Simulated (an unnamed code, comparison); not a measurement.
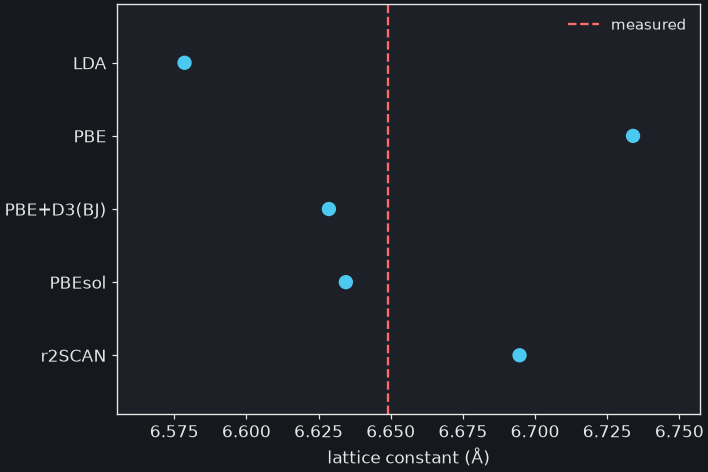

The figure shows the lattice constant a (I4/mcm, standard setting) by several levels of theory beside the measured value for TiSb₂ (tetragonal CuAl2-type), space group I4/mcm (No. 140).

Calculation (unnamed code): density functional and related methods for the ideal system with static nuclei, beside a published experiment.

| setting | value |
| --- | --- |
| measurement temperature | 298 K |

The measurement: single crystal X-ray diffraction; Sb self-flux grown single crystal.

Settings: LDA: 420 eV, k mesh 8×8×8, own relaxed cell; PBE: 420 eV, k mesh 8×8×8, own relaxed cell; PBE+D3(BJ): 420 eV, k mesh 8×8×8, own relaxed cell; PBEsol: 420 eV, k mesh 8×8×8, own relaxed cell; r2SCAN: 500 eV, k mesh 8×8×8, own relaxed cell.

Q: What is the measured value?

A: The measured value is 6.649 Å.

Q: Which level comes nearest, and how far is each from the measurement?

A: Nearest: PBEsol. From nearest to farthest: PBEsol 6.634 (−0.2 %); PBE+D3(BJ) 6.629 (−0.3 %); r2SCAN 6.695 (+0.7 %); LDA 6.579 (−1.1 %); PBE 6.734 (+1.3 %) (values in Å).

Keep in mind: about the measurement and the calculation: same lattice constant of the same tetragonal phase, measured at room temperature against static nuclei; runs made as convergence tests (coarser mesh, lower cutoff, thinner slab) are left out here.

Notes kept with the whole set of runs made for this paper; some concern runs or levels that aren't shown here:
- Warning in the output of PBE, cutoff lowered to 240 eV probe on 4×4×4, PBE, cutoff lowered to 240 eV relax on 8×8×8, PBE, cutoff lowered to 240 eV tight on 8×8×8: Warning: basis.ecutwfc = 240 eV is below the records' recommended 420 eV, and the density's cutoff is lower with it unless basis.ecutrho_ratio is high enough to keep the records' density cutoff: compare with a run at a higher cutoff
- Cells, moduli and phonons were computed without spin-orbit coupling.
- The levels marked 'coarse k mesh' or 'cutoff lowered' are unconverged on purpose, to show what the saving costs.
- The runs used are flagged as follows: the cutoff lies below the one recommended for the datasets (PBE, cutoff lowered to 240 eV probe on 4×4×4, PBE, cutoff lowered to 240 eV relax on 8×8×8, PBE, cutoff lowered to 240 eV tight on 8×8×8).
- The levels differ in their occupations: smearing of 0.15 eV for PBE, coarse k mesh, PBE; smearing of 0.1 eV for PBE, cutoff lowered to 240 eV, LDA, PBE+D3(BJ), PBEsol, r2SCAN.

Wall-clock times with 6 atoms in the input, where recorded: PBE single point (2 runs), 1.3 to 3.9 s each on one thread; PBEsol cell relaxation, 97 s on 2 threads; PBE+D3(BJ) cell relaxation, 1.9 min on 2 threads; LDA cell relaxation, 1.9 min on 2 threads; PBE cell relaxation (5 runs), 25 s to 5.7 min each on 1 to 2 threads; r2SCAN cell relaxation, 3.1 min on 2 threads. They ran on various Arm Neoverse and Intel Xeon processors. Launch command of the longest: `dft run input.yaml --threads 1 --pin off --max-ram 2560MiB --backend cpu --events-out ev --progress --plain --runs-dir out`. The times give a sense of scale, and aren't a controlled comparison. The hosts were shared with other jobs. The unnamed code was a development build.
